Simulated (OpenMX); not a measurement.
## BeS: 7 runs along one coordinate

System: BeS (F-43m, 2 atoms in the cell).
Method: Kohn-Sham DFT of a periodic cell, PBE, OpenMX 2013 PBE set, no spin polarisation (OpenMX 3.8.5).

The 7 runs differ only in the geometry, by an even scaling of the cell at fixed fractional positions. The structure derives from an entry of the Crystallography Open Database.

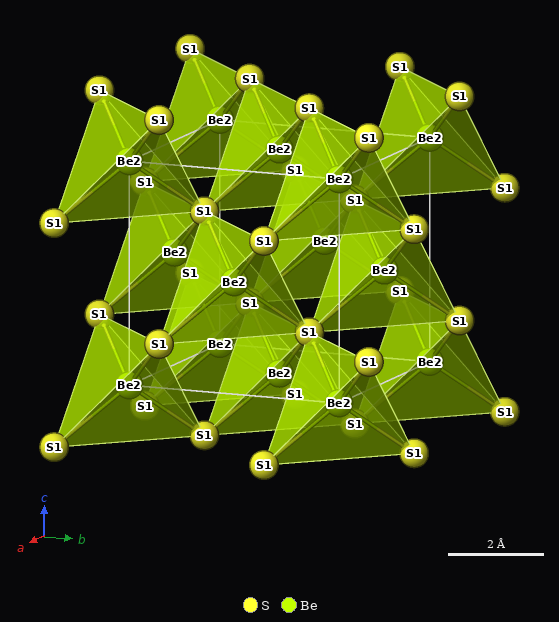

Figure 1. The structure of run 4 (polyhedral view of the cell 4 times as large as that of the calculation, set on its symmetry axes, seen slightly off an axis; polyhedra are completed across the faces of the cell; atoms are numbered from 1 in the order of the input).

## Input of run 4
```
System.CurrrentDirectory             ./
System.Name                          BeS
DATA.PATH                            ./DFT_DATA13
level.of.stdout                      1
level.of.fileout                     0
Species.Number                       2
<Definition.of.Atomic.Species
  S   S7.0-s2p2d1f1          S_PBE13
  Be  Be7.0-s2p2             Be_PBE13
Definition.of.Atomic.Species>

Atoms.Number                         2
Atoms.SpeciesAndCoordinates.Unit     FRAC
<Atoms.SpeciesAndCoordinates
    1  S     0.7500000000    0.7500000000    0.7500000000   3.000  3.000
    2  Be    0.0000000000    0.0000000000    0.0000000000   1.000  1.000
Atoms.SpeciesAndCoordinates>

Atoms.UnitVectors.Unit               Ang
<Atoms.UnitVectors
     0.0000000000    2.4250000000    2.4250000000
     2.4250000000    0.0000000000    2.4250000000
     2.4250000000    2.4250000000    0.0000000000
Atoms.UnitVectors>

scf.XcType                           GGA-PBE
scf.SpinPolarization                 off
scf.ElectronicTemperature            580.226
scf.energycutoff                     300.0
scf.maxIter                          100
scf.EigenvalueSolver                 band
scf.Kgrid                            9 9 9
scf.Mixing.Type                      rmm-diisk
scf.Init.Mixing.Weight               0.05
scf.Min.Mixing.Weight                0.001
scf.Max.Mixing.Weight                0.3
scf.Mixing.History                   25
scf.Mixing.StartPulay                8
scf.criterion                        1.0e-8
scf.stress.tensor                    on
MD.Type                              nomd
```

Command:
```bash
openmx BeS.dat -nt 1 > BeS.std
```

Run 3 has the same physical settings and fractional positions; its lattice vectors (Å) are:
```
   0.000000    2.408724    2.408724
   2.408724    0.000000    2.408724
   2.408724    2.408724    0.000000
```

## Results, with one run withheld

```tsv
run	volume per atom (Å³)	free energy per atom, from the lowest run given (meV)	gap on the mesh (eV)
1	13.405	26.90	3.27
2	13.690	14.13	3.32
3	13.975	?	?
4	14.261	1.10	3.42
5	14.546	0.00	3.46
6	14.831	2.09	3.50
7	15.116	7.08	3.53
```

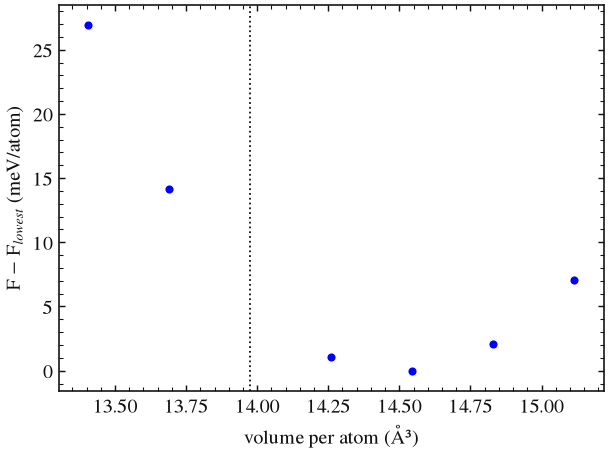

Figure 2. Free energy per atom of the runs given; the dotted line marks run 3.

What should run 3 give?

A cubic polynomial in V^(−2/3) (the Birch–Murnaghan form), fitted to the 6 runs given, misses them by at most 0.02 meV per atom. With x = V^(−2/3) − 0.16984 Å⁻², it reads F = 0.84193 + 1084.7 x + 3.3201e+05 x² + 56066 x³ (meV per atom). At run 3 it gives 5.68 meV per atom, and the run itself gives 5.64. The fit has its minimum at 14.496 Å³ per atom, where V d²F/dV² gives 92.2 GPa: the bulk modulus at this level, since symmetry fixes the shape and the positions. The gap on the mesh goes, without turning, from 3.27 eV in run 1 to 3.53 eV in run 7; run 3 has 3.37 eV. These are gaps of this functional on this mesh, which can miss the band edges; they aren't the measured gap.

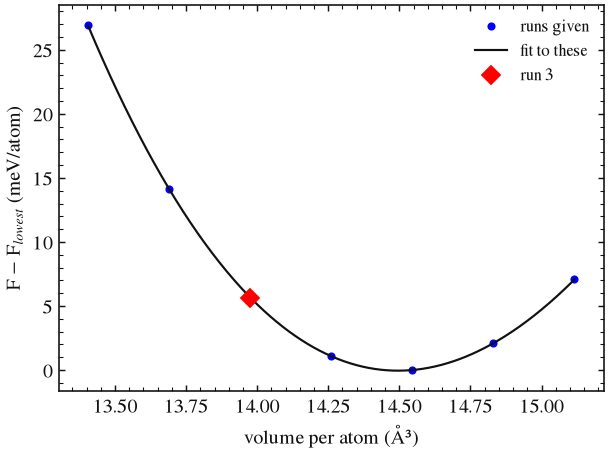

Figure 3. The fit and the withheld run.

## Some lines of the output (run 3)
```
[...]
  Cell_Volume =    188.620029083288 (Bohr^3)
        Total energy (Hartree) at MD = 1
   kloop=0
   kloop=1
   kloop=364
```

Notes: With a small basis of atomic orbitals these values can differ much from converged plane-wave results.

Timing: 7 timed runs behind this (PBE single point; inputs of 2 atoms) took 74 to 93 s of wall time each (median 82 s), on one thread of AMD EPYC 7R43 (Zen 3). The hosts were shared, so the times are rough.
